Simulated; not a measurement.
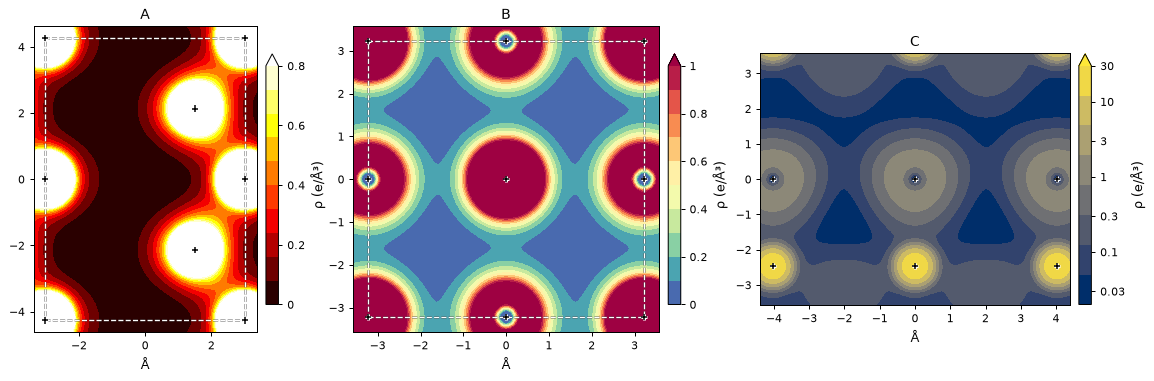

The valence charge density (pseudo) of 3 systems, each on a plane through atoms (crosses mark nuclei in the plane).

Level of theory: Kohn-Sham DFT of a periodic cell, HSE06 form with a typed share of exact exchange, built-in PAW.

System 1: MgS, the (100) plane of the conventional cell. Space group P6₃mc; a structure from a database of computed crystals, not necessarily the ambient phase.

System 2: InAs, the (110) plane of the conventional cell. Space group F-43m; computed pressure about 2 GPa in this cell.

System 3: TlCl, the (100) plane of the conventional cell. Space group Fm-3m; a structure from a database of computed crystals, not necessarily the ambient phase.

```yaml
crystal:
  lattice:
    - [6.43910, 0.00000, 0.00000]
    - [0.00000, 6.43910, 0.00000]
    - [0.00000, 0.00000, 6.43910]
  atoms:
    - { symbol: Tl, position: [0.00000, 0.00000, 0.00000] }
    - { symbol: Tl, position: [0.50000, 0.50000, 0.00000] }
    - { symbol: Tl, position: [0.50000, 0.00000, 0.50000] }
    - { symbol: Tl, position: [0.00000, 0.50000, 0.50000] }
    - { symbol: Cl, position: [0.50000, 0.00000, 0.00000] }
    - { symbol: Cl, position: [0.00000, 0.50000, 0.00000] }
    - { symbol: Cl, position: [0.00000, 0.00000, 0.50000] }
    - { symbol: Cl, position: [0.50000, 0.50000, 0.50000] }
```

**Match each panel to its system.**

Panel A is system 2, InAs: the plane holds In and As. In–As (2.61 Å): ρ is about 0.43 e/Å³ halfway. Panel B is system 3, TlCl: the plane holds Tl and Cl. Tl–Cl (3.22 Å): ρ at the midpoint is about 0.12 e/Å³. Panel C is system 1, MgS: the plane holds S and Mg. Mg–S (2.47 Å): ρ is about 0.36 e/Å³ halfway.

Cost: 3 timed runs behind this (inputs of 2 to 4 atoms) took 8.3 to 13 s of wall time each, on 2 threads of Arm Neoverse V1 or Arm Neoverse V2. Launch command: `dft run input.yaml --threads 2 --pin off --max-ram 5632MiB --backend cpu --events-out ev --progress --plain --runs-dir out`. The hosts were shared with other jobs. The program was a development build.
